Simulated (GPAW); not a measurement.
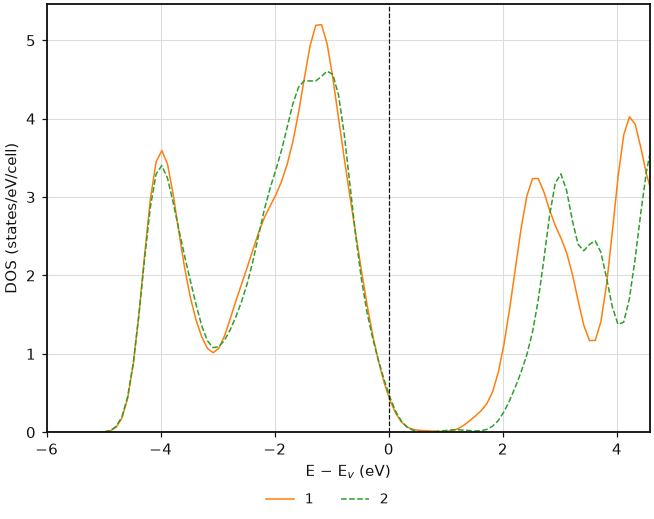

Total densities of states of wurtzite CdTe, space group P6_3mc, 4 atoms in the cell (a = 4.633 Å, c = 7.602 Å (hexagonal axes)), by two methods on the same cell. The DOS curves are built from the levels of the k mesh with Gaussians 0.55 eV wide, which also blur the band edges; ripples of that width can come from the mesh. Each is counted from its own valence-band top.

**Which curve is which? The methods: PBEsol, r2SCAN.**

1 is PBEsol; 2 is r2SCAN. PBEsol gives a gap of 0.59 eV and r2SCAN gives a gap of 1.19 eV.

Settings. PBEsol: PAW data sets generated in the run's folder for this functional, no spin polarisation, no spin-orbit coupling, 7×7×4 k mesh, 600 eV cutoff, Fermi-Dirac smearing of 0.05 eV (GPAW). r2SCAN: GPAW PAW data sets (gpaw-data 1.2.1), no spin polarisation, no spin-orbit coupling, 6×6×3 k mesh, 600 eV cutoff, Fermi-Dirac smearing of 0.05 eV (GPAW).

Gaps are the smallest over all k points computed. Spin-orbit coupling is left out, which matters for Te. LDA, GGA and most meta-GGA functionals understate gaps. The usual form of CdTe is zincblende. r2SCAN: the PAW data sets were made with another functional.

Wall time of the runs with 4 atoms in the input: PBEsol band structure, 4.4 min on one thread of Arm Neoverse V1; r2SCAN band structure, 22 min on one thread of Arm Neoverse N1. Each time covers all that its run computed. The hosts were shared, so the times are rough.
